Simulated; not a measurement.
## What a change does: geometry relaxation on TaRu

System: TaRu (P4/mmm, 2 atoms in the cell).
Method of run 1: Kohn-Sham DFT of a periodic cell, PBEsol, built-in PAW, no spin polarisation.

The structure derives from an entry of the Crystallography Open Database. Text and figures count atoms from 1; the logs count them from 0 in places.

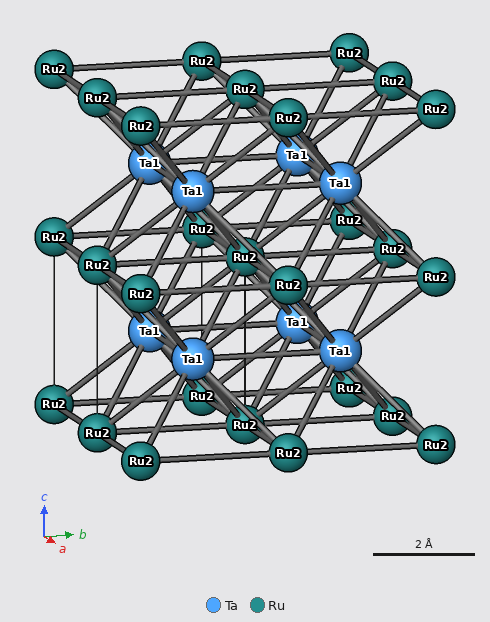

The input geometry (ball-and-stick view of the cell of the calculation, repeated 2 × 2 × 2, seen slightly off an axis; atoms are numbered from 1 in the order of the input). Near neighbours in the crystal (not all of them lie inside the picture): Ta has 8 Ru at 2.74 Å and 4 Ta at 3.05 Å; Ru has 4 Ru at 3.05 Å and 8 Ta at 2.74 Å.

**Input file, run 1**
```yaml
crystal:
  lattice:
    - [3.053, 0.0, 0.0]
    - [0.0, 3.053, 0.0]
    - [0.0, 0.0, 3.389]
  atoms:
    - { symbol: Ta, position: [0.5, 0.5, 0.5] }
    - { symbol: Ru, position: [0.0, 0.0, 0.0] }
hamiltonian:
  xc: pbesol
  pseudopotentials: { kind: paw }
kpoints:
  mp_grid: { grid: [9, 9, 8] }
scf:
  occupations: { method: fermi_dirac, width: 0.05 }
output:
  forces: true
  stress: true
  eigenvalues: true
relax:
  f_tol: 0.01
  max_steps: 40
  cell: { stress_tol: 0.05 }
```

Launched with:
```bash
dft run input.yaml --threads 2 --pin off --max-ram 5632MiB --backend cpu --events-out ev --progress --plain --runs-dir out
```

Hardware: 2 threads of AMD EPYC (Zen 3), 192 GiB of memory available, shared host.

**Output, shortened to warnings, some set-up lines, iterations and results (run 1)**
```
Basis set: ecut = 420 eV, 643 PW (Γ), exchange–correlation on 48×48×48 points (8 copies of the dense FFT grid, shifted against one another)
Symmetry: 16 space group operations
k-points: 75 of 648
Initial density: superposition of atomic densities (neutral atoms: chi_scale 0, normalization atom), corrected by the library's trained network
[...]
SCF iter   1: F=—  HF=-15623.585431 eV  |F-HF|=—  |Δ(HF+E_count)|=         —  Δρ=1.03e-2  dr2=4.14e-2  ethr=1.77e-3  ⟨swp⟩=5.5  Hψ=6119  notcnv=0
SCF iter   2: F=—  HF=-15623.582191 eV  |F-HF|=—  |Δ(HF+E_count)|=   3.24e-3  Δρ=5.66e-3  dr2=1.45e-2  ethr=1.43e-4  ⟨swp⟩=1.5  Hψ=2131  notcnv=0
SCF iter   3: F=—  HF=-15623.580404 eV  |F-HF|=—  |Δ(HF+E_count)|=   1.79e-3  Δρ=7.92e-4  dr2=2.23e-4  ethr=4.99e-5  ⟨swp⟩=1.2  Hψ=1446  notcnv=0
SCF iter   4: F=—  HF=-15623.580370 eV  |F-HF|=—  |Δ(HF+E_count)|=   3.39e-5  Δρ=1.29e-4  dr2=2.35e-6  ethr=7.70e-7  ⟨swp⟩=2.1  Hψ=2373  notcnv=0
SCF iter   5: F=—  HF=-15623.580392 eV  |F-HF|=—  |Δ(HF+E_count)|=   2.18e-5  Δρ=1.79e-5  dr2=1.29e-7  ethr=8.11e-9  ⟨swp⟩=2.0  Hψ=2511  notcnv=0
[... 44 lines ...]
SCF iter   7: F=-15623.590398 eV  HF=-15623.590398 eV  |F-HF|=5.46e-12  |Δ(HF+E_count)|=  1.82e-12  Δρ=5.47e-9  dr2=9.24e-15  ethr=1.00e-12  ⟨swp⟩=1.0  Hψ=1425  notcnv=0
SCF iter   8: F=-15623.590398 eV  HF=-15623.590398 eV  |F-HF|=0.00e0  |Δ(HF+E_count)|=  1.82e-12  Δρ=1.11e-9  dr2=4.43e-16  ethr=1.00e-12  ⟨swp⟩=1.0  Hψ=1425  notcnv=0
SCF iter   9: F=-15623.590398 eV  HF=-15623.590398 eV  |F-HF|=0.00e0  |Δ(HF+E_count)|=  3.64e-12  Δρ=1.43e-10  dr2=4.82e-18  ethr=1.00e-12  ⟨swp⟩=2.0  Hψ=4044  notcnv=0
SCF 6 converged in 9 iterations: F = -15623.590398 eV  dr2 = 4.82e-18
relax step   6: F+E_penalty+E_count = -15623.59039827 eV  Δ(F+E_penalty+E_count) = +2.026e-4 eV  max|allowed force component| = 1.139e-28 eV/Å  Δτ_max = 0.0000 Å  P = -0.003 …
basis re-selected at this cell: Δ(F+E_penalty+E_count) = +2.026e-4 eV, ΔP = -0.001 GPa vs the last step (what re-selecting the basis moved, of the pressure what is left beyond the Pulay correction that the steps carried, after the strain that the cell walked since its last selection, with what the …
SCF converged after 9 iterations
Free energy (F): -15623.590398 eV
Harris-Foulkes:  -15623.590398 eV  (|F-HF|=0.00e0)
Internal energy: -15623.569718 eV  (E = F + TS)
E sigma→0 (E₀):  -15623.580058 eV
Entropy (-TS):   -0.020680 eV (-10.340 meV/atom)
Fermi energy:    21.778665 eV
--- Per-component energies (eV) ---
  E_band       = -161.997401
  E_kinetic    = 881.675366
  E_local      = -1896.173849  (includes V_loc(G=0)·N_el)
  E_nonlocal   = 362.120278
  E_hartree    = 635.842252
  E_xc         = -407.169786
  E_vxc        = -443.408551  (∫ρ·V_xc dr)
  E_paw        = -11672.155054  (= ΣΔE_a)
  E_vpaw       = -337.895082  (= ΣTr[D̂ρ^β])
  E_aug_tail   = -0.000068  (compensation charges beyond the density's cutoff)
  E_ewald      = -3528.175801
  E_core_change = 0.466942  (= ΣΔE_core)
  E_smearing   = -0.020680  (= −TS)
  E_closure    = -0.000000  (closes the sum)
  Σ components = -15623.590398   (vs F -15623.590398, Δ=0.00e0)
--- Forces (eV/Å), atoms counted from 1 ---
  atom   1  Ta    -0.00000000     0.00000000     0.00000000
  atom   2  Ru     0.00000000     0.00000000     0.00000000
  max |Σ_I F_I| component: 1.51e-28 eV/Å
--- Stress (GPa, compression-positive) ---
       -0.005390      -0.000000       0.000000
       -0.000000      -0.005390      -0.000000
        0.000000      -0.000000       0.000812
  P = ⅓ Tr σ = -0.0033 GPa (-0.033 kbar)
--- Relaxed structure (5 steps of the walk, 4 accepted, 1 SCFs on fresh bases) ---
  F+E_penalty+E_count = -15623.59039827 eV   max|allowed force component| = 1.139e-28 eV/Å   (the final SCF, on the basis selected at the relaxed cell)
  cell:  # Å, volume = 30.9876 Å³
    - [3.028127253952934, 1.3950405370586108e-34, 0.0]
    - [1.3950405370586108e-34, 3.028127253952934, 0.0]
    - [0.0, 0.0, 3.3793959357778025]
  atoms:
    - { symbol: Ta, position: [0.5, 0.5, 0.5000000000000001] }
    - { symbol: Ru, position: [-1.7557334555354182e-36, -2.464187306014622e-37, 0.0] }
```

For run 2 the input was changed thus:
```diff
+  dispersion: d3bj
```

What does this change do to the results?

The total energies belong to different models, so their difference says nothing on which is more stable or more accurate. The volume per atom goes from 15.49 to 15.10 Å³. The SCF takes 38 iterations over all geometry steps against 42.

**Output, shortened to warnings, some set-up lines, iterations and results (run 2)**
```
Basis set: ecut = 420 eV, 643 PW (Γ), exchange–correlation on 48×48×48 points (8 copies of the dense FFT grid, shifted against one another)
Symmetry: 16 space group operations
k-points: 75 of 648
Initial density: superposition of atomic densities (neutral atoms: chi_scale 0, normalization atom), corrected by the library's trained network
[...]
SCF iter   1: F=—  HF=-15624.907113 eV  |F-HF|=—  |Δ(HF+E_count)|=         —  Δρ=1.03e-2  dr2=4.14e-2  ethr=1.77e-3  ⟨swp⟩=5.5  Hψ=6119  notcnv=0
SCF iter   2: F=—  HF=-15624.903873 eV  |F-HF|=—  |Δ(HF+E_count)|=   3.24e-3  Δρ=5.66e-3  dr2=1.45e-2  ethr=1.43e-4  ⟨swp⟩=1.5  Hψ=2131  notcnv=0
SCF iter   3: F=—  HF=-15624.902087 eV  |F-HF|=—  |Δ(HF+E_count)|=   1.79e-3  Δρ=7.92e-4  dr2=2.23e-4  ethr=4.99e-5  ⟨swp⟩=1.2  Hψ=1446  notcnv=0
SCF iter   4: F=—  HF=-15624.902053 eV  |F-HF|=—  |Δ(HF+E_count)|=   3.39e-5  Δρ=1.29e-4  dr2=2.35e-6  ethr=7.70e-7  ⟨swp⟩=2.1  Hψ=2373  notcnv=0
SCF iter   5: F=—  HF=-15624.902074 eV  |F-HF|=—  |Δ(HF+E_count)|=   2.18e-5  Δρ=1.79e-5  dr2=1.29e-7  ethr=8.11e-9  ⟨swp⟩=2.0  Hψ=2511  notcnv=0
[... 40 lines ...]
SCF iter   4: F=—  HF=-15624.955396 eV  |F-HF|=—  |Δ(HF+E_count)|=   1.05e-9  Δρ=1.09e-6  dr2=9.45e-11  ethr=1.08e-11  ⟨swp⟩=2.9  Hψ=2651  notcnv=0
SCF iter   5: F=-15624.955396 eV  HF=-15624.955396 eV  |F-HF|=3.64e-12  |Δ(HF+E_count)|=  5.09e-11  Δρ=1.48e-7  dr2=8.45e-12  ethr=1.00e-12  ⟨swp⟩=1.0  Hψ=1425  notcnv=0
SCF iter   6: F=-15624.955396 eV  HF=-15624.955396 eV  |F-HF|=3.64e-12  |Δ(HF+E_count)|=  5.46e-12  Δρ=2.40e-8  dr2=1.05e-13  ethr=1.00e-12  ⟨swp⟩=4.0  Hψ=6062  notcnv=0
SCF 6 converged in 6 iterations: F = -15624.955396 eV  dr2 = 1.05e-13
relax step   6: F+E_penalty+E_count = -15624.95539557 eV  Δ(F+E_penalty+E_count) = +4.751e-4 eV  max|allowed force component| = 2.051e-29 eV/Å  Δτ_max = 0.0000 Å  P = +0.001 …
basis re-selected at this cell: Δ(F+E_penalty+E_count) = +4.751e-4 eV, ΔP = -0.001 GPa vs the last step (what re-selecting the basis moved, of the pressure what is left beyond the Pulay correction that the steps carried, after the strain that the cell walked since its last selection, with what the …
SCF converged after 6 iterations
Free energy (F): -15624.955396 eV
Harris-Foulkes:  -15624.955396 eV  (|F-HF|=3.64e-12)
Internal energy: -15624.934705 eV  (E = F + TS)
E sigma→0 (E₀):  -15624.945051 eV
Entropy (-TS):   -0.020690 eV (-10.345 meV/atom)
Fermi energy:    22.443321 eV
--- Per-component energies (eV) ---
  E_band       = -144.245207
  E_kinetic    = 883.923748
  E_local      = -1855.414722  (includes V_loc(G=0)·N_el)
  E_nonlocal   = 362.561657
  E_hartree    = 623.708039
  E_xc         = -407.975894
  E_vxc        = -444.467647  (∫ρ·V_xc dr)
  E_paw        = -11672.445683  (= ΣΔE_a)
  E_vpaw       = -338.264274  (= ΣTr[D̂ρ^β])
  E_aug_tail   = -0.000053  (compensation charges beyond the density's cutoff)
  E_ewald      = -3558.376106
  E_disp       = -1.382634  (pairwise vdW)
  E_core_change = 0.466942  (= ΣΔE_core)
  E_smearing   = -0.020690  (= −TS)
  E_closure    = -0.000000  (closes the sum)
  Σ components = -15624.955396   (vs F -15624.955396, Δ=0.00e0)
--- Forces (eV/Å), atoms counted from 1 ---
  atom   1  Ta    -0.00000000    -0.00000000    -0.00000000
  atom   2  Ru    -0.00000000     0.00000000     0.00000000
  max |Σ_I F_I| component: 3.47e-29 eV/Å
--- Stress (GPa, compression-positive) ---
       -0.016049      -0.000000       0.000000
       -0.000000      -0.016049      -0.000000
        0.000000      -0.000000       0.035693
  P = ⅓ Tr σ = 0.0012 GPa (0.012 kbar)
--- Relaxed structure (5 steps of the walk, 4 accepted, 1 SCFs on fresh bases) ---
  F+E_penalty+E_count = -15624.95539557 eV   max|allowed force component| = 2.051e-29 eV/Å   (the final SCF, on the basis selected at the relaxed cell)
  cell:  # Å, volume = 30.2056 Å³
    - [3.004197756457136, -9.300270247057406e-35, 0.0]
    - [-9.300270247057406e-35, 3.004197756457136, 0.0]
    - [0.0, 0.0, 3.346808740344347]
  atoms:
    - { symbol: Ta, position: [0.49999999999999994, 0.49999999999999994, 0.5000000000000001] }
    - { symbol: Ru, position: [-4.041267181863979e-35, 0.0, 0.0] }
```

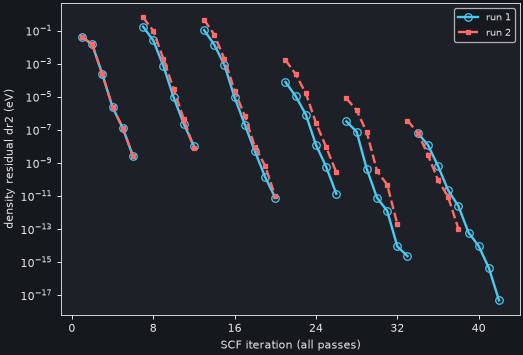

Convergence of the two runs: density residual dr2 against the SCF iteration. A break in a curve parts two SCF passes. Run 1 takes 42 iterations in all, and run 2 takes 38.

**The two runs side by side**

| quantity | run 1 | run 2 |
| --- | --- | --- |
| outcome | converged | converged |
| free energy per atom (eV) | −7811.7952 | −7812.4777 |
| energy per atom, smearing taken to zero (eV) | −7811.7900 | −7812.4725 |
| gap on the mesh (eV) | 0.00 | 0.00 |
| pressure (GPa) | 0.00 | 0.00 |
| volume per atom (Å³) | 15.49 | 15.10 |
| largest force (eV/Å) | 0.000 | 0.000 |
| SCF iterations | 42 | 38 |
| irreducible k-points | 75 | 75 |
| wall time (shared host) | 8.1 s | 7.3 s |

For both runs: Spin–orbit coupling is left out, which matters for Ta.
